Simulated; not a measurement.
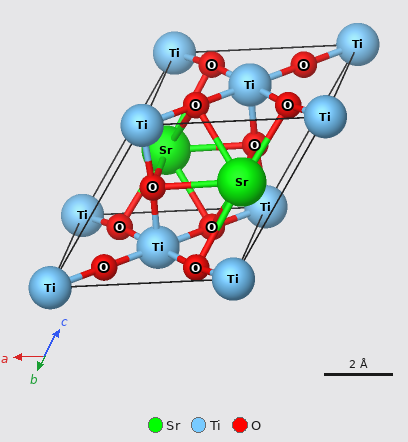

**Figure 1.** The structure as given in the input (ball-and-stick view of the cell of the calculation, seen at an oblique angle).

# Run report: SrTiO3, band-structure calculation

The run: band-structure calculation of SrTiO3 (I4/mcm, 10 atoms in the cell). Method and program: DFT, r2SCAN+rVV10, plane waves, PAW, no spin polarisation.

The structure derives from a Materials Project entry. The geometry comes from this level: r2scan-rvv10.

**The program's output**
```
scf.n_extra_bands = 6 over 40 filled bands (N_el = 80.0): the run solves 46 bands
Engine: dft, x86_64-unknown-linux-gnu
Pseudopotentials: kind: paw
Pseudopotential: Sr, paw, valence charge 10, recommended cutoff 500 eV (meta_gga), Sr.paw
Pseudopotential: Ti, paw, valence charge 12, recommended cutoff 500 eV (meta_gga), Ti.paw
Pseudopotential: O, paw, valence charge 6, recommended cutoff 500 eV (meta_gga), O.paw
Functional definition: r2SCAN+rVV10
  parameter k0 = 0.174
  parameter k1 = 0.065
  parameter a1 = 4.9479
  exchange = r2scan_x(k0 = k0, k1 = k1, a1 = a1)
  correlation = r2scan_c + rvv10(11.95, 0.0093)
Crystal: 10 atoms, lattice volume = 118.234 Å³
Basis set: ecut = 500 eV, 2975 PW (Γ), exchange–correlation on 180×180×180 points (64 copies of the dense FFT grid, shifted against one another)
Bands: 46, of which v1, the nominal top of the filled ones, is band 40 counted from 1 (39 counted from 0)
Symmetry: 16 space group operations
Space group: I4/mcm (ITA 140), of the structure as read, at distance tolerance 4.9e-5 Å
k-points: 59 of 512
Non-local potential: Sr, projectors of the file, l = 0: 3, l = 1: 2, l = 2: 2
Non-local potential: Ti, projectors of the file, l = 0: 3, l = 1: 2, l = 2: 3, l = 3: 1
Non-local potential: O, projectors of the file, l = 0: 2, l = 1: 2, l = 2: 1
PAW form: soft (Blöchl's): semilocal exchange-correlation on the pseudo side does not see the compensation charge
rVV10 density: all electrons in the spheres
PAW frozen core: Sr, regenerated for the run's functional (the file was generated under x = pbe(κ = 0.804, μ = 0.2195149727645171), c = pbe(β = 0.06672455060314922))
PAW frozen core: Ti, regenerated for the run's functional (the file was generated under x = pbe(κ = 0.804, μ = 0.2195149727645171), c = pbe(β = 0.06672455060314922))
PAW frozen core: O, regenerated for the run's functional (the file was generated under x = pbe(κ = 0.804, μ = 0.2195149727645171), c = pbe(β = 0.06672455060314922))
PAW one-centre angular grid: Sr, 302 points (default); XC on 160 Gauss nodes
PAW one-centre angular grid: Ti, 590 points (default); XC on 160 Gauss nodes
PAW one-centre angular grid: O, 302 points (default); XC on 160 Gauss nodes
Initial density: superposition of atomic densities (neutral atoms: chi_scale 0, normalization atom), corrected by the library's trained network
Initial wavefunctions: pseudopotential atomic-orbital guess
Functional: x = r2scan, c = r2scan + rvv10(b = 11.95, C = 0.0093); τ floored in thin density (d = 2e-4 eV/Å³)
SCF iter   1: F=—  HF=-15543.432444 eV  |F-HF|=—  |Δ(HF+E_count)|=         —  Δρ=1.89e-2  dr2=5.23e-1  dr2_τ=4.83e-1  ethr=1.77e-3  ⟨swp⟩=10.4  Hψ=13111  notcnv=0
preconditioner: auto → Resta (q_TF=auto, 2.556 Å⁻¹)  ε∞=5.7  [insulator: Δε(μ)=2.793 eV  Ē_g=12.232 eV  σ=0.030 eV  W_gap=1.00  n_scr=26 (ndim 8)  ℏωp=26.5 eV  f_vac=0.000  D(μ)=0.00/eV (n_scr^D=0)  ε∞_Penn≈5.7]
SCF iter   2: F=—  HF=-15543.652879 eV  |F-HF|=—  |Δ(HF+E_count)|=   2.20e-1  Δρ=8.01e-3  dr2=2.94e-2  dr2_τ=2.15e-2  ethr=6.54e-4  ⟨swp⟩=3.0  Hψ=5971  notcnv=0  defer=81
SCF iter   3: F=—  HF=-15543.650758 eV  |F-HF|=—  |Δ(HF+E_count)|=   2.12e-3  Δρ=3.24e-3  dr2=6.79e-3  dr2_τ=6.87e-4  ethr=3.67e-5  ⟨swp⟩=2.0  Hψ=4677  notcnv=0  defer=81
SCF iter   4: F=—  HF=-15543.650336 eV  |F-HF|=—  |Δ(HF+E_count)|=   4.22e-4  Δρ=1.14e-3  dr2=6.94e-4  dr2_τ=1.72e-4  ethr=8.48e-6  ⟨swp⟩=2.0  Hψ=3973  notcnv=0  defer=81
SCF iter   5: F=—  HF=-15543.650305 eV  |F-HF|=—  |Δ(HF+E_count)|=   3.15e-5  Δρ=1.94e-4  dr2=2.63e-5  dr2_τ=3.21e-6  ethr=8.67e-7  ⟨swp⟩=2.7  Hψ=4865  notcnv=0  defer=81
SCF iter   6: F=—  HF=-15543.650479 eV  |F-HF|=—  |Δ(HF+E_count)|=   1.74e-4  Δρ=3.38e-5  dr2=1.23e-6  dr2_τ=3.03e-7  ethr=3.28e-8  ⟨swp⟩=2.0  Hψ=4336  notcnv=0  defer=81
SCF iter   7: F=—  HF=-15543.650479 eV  |F-HF|=—  |Δ(HF+E_count)|=   2.20e-7  Δρ=1.01e-5  dr2=1.08e-7  dr2_τ=1.32e-8  ethr=1.25e-10  ⟨swp⟩=11.8  Hψ=13473  notcnv=0
SCF iter   8: F=-15543.650479 eV  HF=-15543.650479 eV  |F-HF|=3.15e-8  |Δ(HF+E_count)|=   1.72e-8  Δρ=6.34e-6  dr2=3.90e-8  dr2_τ=4.80e-9  ethr=1.25e-10  ⟨swp⟩=5.0  Hψ=9584  notcnv=0
SCF 1 converged in 8 iterations: F = -15543.650479 eV  dr2 = 3.90e-8
  greatest PAW one-centre occupation: 1.000 electrons in one spin orbital (limit 2), on the Ti atom at site 3 (counted from 0), in its partial waves of l = 1
NSCF: frozen V_eff on 9 k-points
SCF converged after 8 iterations
Free energy (F): -15543.650479 eV
Harris-Foulkes:  -15543.650479 eV  (|F-HF|=3.15e-8)
Internal energy: -15543.650479 eV  (E = F + TS)
E sigma→0 (E₀):  -15543.650479 eV
Fermi energy:    10.859297 eV
--- Per-component energies (eV) ---
  E_band       = -475.468549
  E_kinetic    = 2103.947195
  E_local      = -4731.723290  (includes V_loc(G=0)·N_el)
  E_nonlocal   = 688.546935
  E_hartree    = 1654.098667
  E_xc         = -957.660919
  E_vxc        = -1267.457893  (∫ρ·V_xc dr)
  E_paw        = -8498.564753  (= ΣΔE_a)
  E_vpaw       = -655.091739  (= ΣTr[D̂ρ^β])
  E_aug_tail   = 0.004840  (compensation charges beyond the density's cutoff)
  E_vtau       = 78.107659  (kinetic-family band-sum trace: ∫τ·v_τ [+ j·A + Jᵃ·Aᵃ] dr)
  E_ewald      = -5801.308521
  E_core_change = -0.990633  (= ΣΔE_core)
  E_smearing   = -0.000000  (= −TS)
  E_closure    = 0.000000  (closes the sum)
  Σ components = -15543.650479   (vs F -15543.650479, Δ=0.00e0)
--- Forces (eV/Å), atoms counted from 1 ---
  atom   1  Sr    -0.00000000    -0.00000000     0.00000000
  atom   2  Sr     0.00000000     0.00000000     0.00000000
  atom   3  Ti     0.00000000    -0.00000000     0.00000000
  atom   4  Ti     0.00000000     0.00000000     0.00000000
  atom   5  O     -0.00006165    -0.00006165     0.00000000
  atom   6  O      0.00006165    -0.00006165    -0.00000000
  atom   7  O     -0.00006165     0.00006165     0.00000000
  atom   8  O      0.00000000    -0.00000000     0.00000000
  atom   9  O      0.00006165     0.00006165     0.00000000
  atom  10  O      0.00000000    -0.00000000     0.00000000
  max |Σ_I F_I| component: 2.60e-18 eV/Å
--- Stress (GPa, compression-positive) ---
        0.004811      -0.000000      -0.000000
       -0.000000       0.004811      -0.000000
        0.000000      -0.000000      -0.017179
  P = ⅓ Tr σ = -0.0025 GPa (-0.025 kbar)
--- Band table (eV; the first three rows and the last of 59) ---
  k-point 0: bands = ["-48.9234", "-48.9191", "-24.1836", "-24.1836", "-24.1830", "-24.1114", "-24.1096", "-24.1096", "-23.8794", "-23.8136", "-8.7098", "-7.8076", "-7.7498", "-7.3773", "-7.3773", "-7.3669", "-5.5563", "-5.5563", "-5.4655", "-5.2728", "-5.2563", "-5.2563", "5.0127", "5.4132", "5.4283", "5.9403", "5.9574", "5.9574", "6.8374", "6.8498", "6.8498", "8.4826", "8.5089", "8.5089", "9.3588", "9.3605", "9.3605", "9.6038", "9.6825", "9.6825", "12.0128", "12.0128", "12.0244", "14.2549", "14.4214", "14.5984"]
  k-point 1: bands = ["-48.9232", "-48.9193", "-24.1842", "-24.1836", "-24.1720", "-24.1296", "-24.1109", "-24.1092", "-23.8673", "-23.8165", "-8.7044", "-7.7990", "-7.7438", "-7.4895", "-7.4363", "-7.4342", "-5.5024", "-5.4608", "-5.3766", "-5.2654", "-5.2501", "-5.1756", "5.0904", "5.4210", "5.6631", "5.8221", "6.0254", "6.0404", "6.6371", "6.8274", "6.8421", "8.2934", "8.3242", "8.3620", "8.8841", "9.2610", "9.2611", "9.4633", "9.4999", "9.6795", "12.0321", "12.3423", "12.3572", "14.2958", "14.4650", "14.5380"]
  k-point 2: bands = ["-48.9227", "-48.9198", "-24.1859", "-24.1850", "-24.1726", "-24.1438", "-24.1098", "-24.1081", "-23.8431", "-23.8234", "-8.7393", "-7.7615", "-7.7487", "-7.6944", "-7.5750", "-7.5414", "-5.3685", "-5.2508", "-5.2474", "-5.2343", "-5.1787", "-4.9963", "5.1137", "5.4136", "5.4965", "6.0742", "6.2810", "6.2985", "6.4697", "6.8084", "6.8376", "7.8800", "7.9123", "8.0226", "8.0671", "9.0243", "9.0426", "9.1086", "9.1103", "9.6599", "12.0805", "13.0316", "13.0467", "14.1256", "14.1997", "14.4971"]
  k-point 58: bands = ["-48.9220", "-48.9205", "-24.2265", "-24.1874", "-24.1874", "-24.1066", "-24.1066", "-24.1052", "-23.8331", "-23.8159", "-8.8776", "-8.0796", "-7.7329", "-7.7329", "-7.7144", "-7.3938", "-5.2304", "-5.2304", "-5.1605", "-4.9869", "-4.9869", "-4.7381", "5.0262", "5.1143", "5.2825", "5.3993", "6.8248", "6.8248", "6.8403", "6.8403", "7.2381", "7.3750", "7.3750", "7.7393", "7.9472", "8.1453", "8.1453", "8.9989", "8.9989", "9.6114", "12.1737", "13.8173", "13.8173", "13.9832", "13.9832", "14.1746"]
```

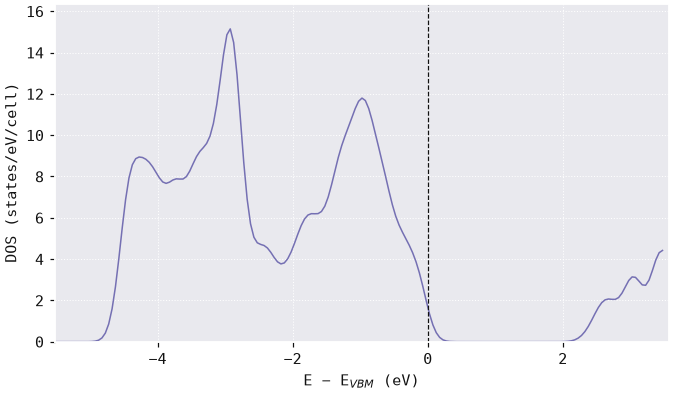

**Figure 2.** Density of states (the curve is built from the levels of the k mesh with Gaussians 0.3 eV wide, which also blur the band edges), with energies from the valence-band top. There is a gap of 2.33 eV on the k-point mesh. The curves stop near 2.3 eV above the Fermi level, where the computed bands end. Small ripples come from the finite k-point mesh.

This output came from the following input.

**Input**
```yaml
crystal:
  lattice:
    - [-2.7512333581, 2.7512333581, 3.9050531584]
    - [2.7512333581, -2.7512333581, 3.9050531584]
    - [2.7512333581, 2.7512333581, -3.9050531584]
  atoms:
    - { symbol: Sr, position: [0.75, 0.25, 0.5] }
    - { symbol: Sr, position: [0.25, 0.75, 0.5] }
    - { symbol: Ti, position: [0.0, 0.0, 0.0] }
    - { symbol: Ti, position: [0.5, 0.5, 0.0] }
    - { symbol: O, position: [0.2319716845, 0.7319716845, 0.963943369] }
    - { symbol: O, position: [0.7319716845, 0.7680283155, 0.5] }
    - { symbol: O, position: [0.2680283155, 0.2319716845, 0.5] }
    - { symbol: O, position: [0.75, 0.75, 0.0] }
    - { symbol: O, position: [0.7680283155, 0.2680283155, 0.036056631] }
    - { symbol: O, position: [0.25, 0.25, 0.0] }
kpoints:
  mp_grid: { grid: [8, 8, 8] }
  band_path:
    path:
      - [0.0, 0.0, 0.0]
      - [0.0, 0.0, 0.5]
      - [0.25, 0.25, 0.25]
      - [0.0, 0.5, 0.0]
      - [0.5, 0.5, -0.5]
      - [0.3740911946, 0.6259088054, -0.3740911946]
      - [-0.3740911946, 0.3740911946, 0.3740911946]
      - [-0.2481823892, 0.2481823892, 0.5]
      - [0.5, 0.5, -0.2481823892]
    npoints: 1
hamiltonian:
  xc: r2scan
  dispersion: rvv10
scf:
  occupations: { method: fermi_dirac, width: 0.03 }
  n_extra_bands: 6
output:
  forces: true
  stress: true
  eigenvalues: true
```

Command:
```bash
dft run input.yaml --threads 4 --pin off --max-ram 4608MiB --backend cpu --events-out ev --progress --plain --runs-dir out
```

**Key numbers**

| quantity | value |
| --- | --- |
| outcome | converged |
| space group (tolerance 0.01 Å) | I4/mcm (140) |
| electrons treated | 80 |
| free energy | −15543.6505 eV |
| Fermi energy | 10.859 eV |
| gap on the k-point mesh | 2.33 eV |
| pressure | 0.00 GPa |
| largest force (length of the vector) | under 0.001 eV/Å |
| hardware | 4 threads of INTEL XEON PLATINUM @ 2.10GHz (Emerald Rapids), 24 GiB of memory available, shared host |
| wall time | 9.4 s (CPU time 35 s) |
| peak memory | 1.1 GiB |
